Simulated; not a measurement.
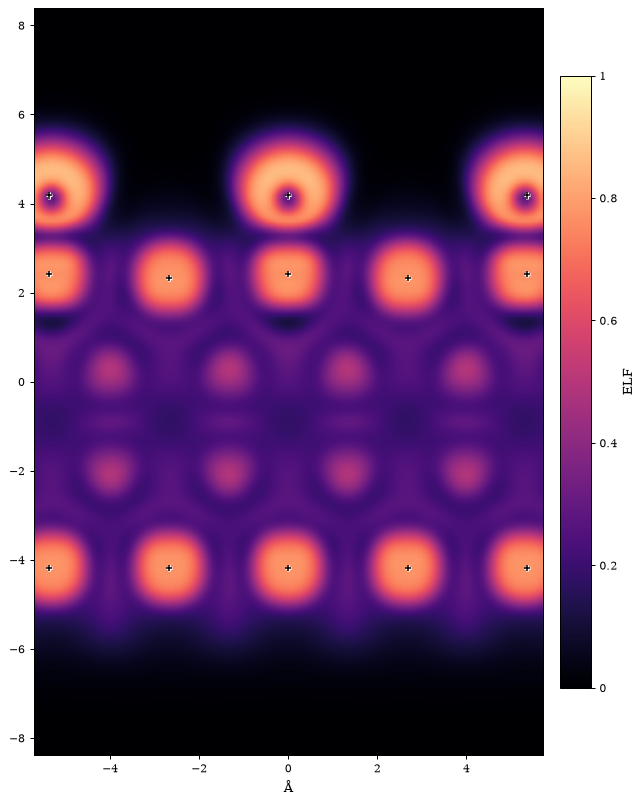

The electron localisation function on a plane through atoms (crosses mark nuclei in the plane).

Level of theory: DFT PBE+D3(BJ), scalar-relativistic, plane waves, PAW.

Candidates:
A. Ru (slab), a = 2.70 Å, b = 2.70 Å, c = 21.27 Å, α = 90.00°, β = 90.00°, γ = 120.00°. Computed without spin polarisation.
B. Rh₁₆O (slab), a = 5.36 Å, b = 5.36 Å, c = 25.57 Å, α = 90.00°, β = 90.00°, γ = 120.00°. Relaxed with some atoms or directions held in place (force components of up to 0.5 eV/Å remain); computed without spin polarisation.
C. Si, a = 5.42 Å, b = 5.42 Å, c = 5.42 Å, α = 90.00°, β = 90.00°, γ = 90.00°. Space group Fd-3m.

> Which system is this?

Candidate B: Rh₁₆O on the (11̄0) plane of the calculation cell, a cut from vacuum to vacuum, which holds Rh and O. Rh–O (1.76 Å): the ELF peaks at about 0.75 in the valence shell of O, 0.5 Å from its nucleus, and drops to about 0.30 between the two atoms.

Timing: 3 timed runs behind this (inputs of 2 to 17 atoms) took 2.8 s to 2 min of wall time each, on 1 to 4 threads of various Arm Neoverse and Intel Xeon processors. The hosts were shared with other jobs. The program was a development build.
